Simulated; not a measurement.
The cell of AgBiSe2 in space group R-3m. Source of the atomic positions: a calculation's input that goes back to an entry of the Crystallography Open Database (an earlier step may have relaxed or displaced it).

```cif
data_structure
_symmetry_space_group_name_H-M 'P 1'
_symmetry_Int_Tables_number 1
_cell_length_a 4.1737
_cell_length_b 4.1737
_cell_length_c 19.7772
_cell_angle_alpha 90.000
_cell_angle_beta 90.000
_cell_angle_gamma 120.000
_cell_volume 298.36
loop_
_atom_site_label
_atom_site_type_symbol
_atom_site_fract_x
_atom_site_fract_y
_atom_site_fract_z
_atom_site_occupancy
Ag1 Ag 0.00000 0.00000 0.00000 1
Bi1 Bi 0.66667 0.33333 0.83333 1
Se1 Se 0.00000 0.00000 0.74619 1
Se2 Se 0.33333 0.66667 0.92048 1
Ag2 Ag 0.66667 0.33333 0.33333 1
Bi2 Bi 0.33333 0.66667 0.16667 1
Se3 Se 0.66667 0.33333 0.07952 1
Se4 Se 0.00000 0.00000 0.25381 1
Ag3 Ag 0.33333 0.66667 0.66667 1
Bi3 Bi 0.00000 0.00000 0.50000 1
Se5 Se 0.33333 0.66667 0.41285 1
Se6 Se 0.66667 0.33333 0.58715 1
```

At each point the valence sum V of a Mg2+ ion is computed from the anions within 5 Å (s = exp((R0 − d)/b), R0 fitted to published crystal structures with b = 0.37 Å; R0: Mg2+–Se 2.317 Å). Points too close to the other cations are excluded (2.1 Å from Ag, 2.1 Å from Bi). Mg2+ is a guest here, not part of the formula. This is an empirical screen for pathways, not an energy calculation.

### Along which directions could Mg2+ move by this screen?

No path opens below 1.4 v.u. These are grid estimates, good to about 0.1 v.u.

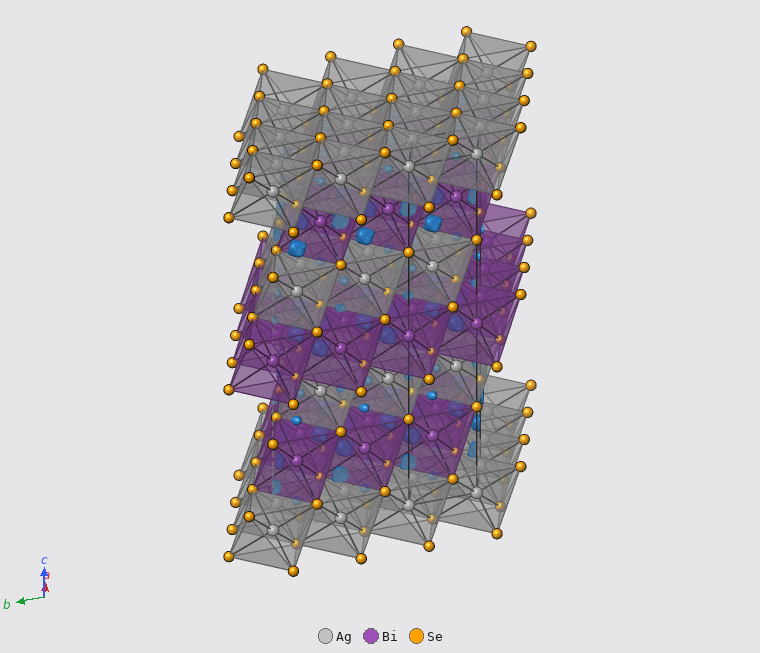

Bond-valence mismatch map for Mg2+ in AgBiSe$_{2}$ in space group R-3m: the blue surface encloses the points where |V − 2| < 0.7 v.u. (3×3×1 cells, view from a free direction). Pale faces close the region where the drawn box cuts it.

Time and hardware: the PBE single point behind this (4 atoms in its input) took 2.4 s of wall time on 4 threads (processor not recorded). The command was `dft run input.yaml --threads 4 --pin off --max-ram 3686MiB --backend cpu --events-out ev --progress --plain --runs-dir out`. The program was a development build.
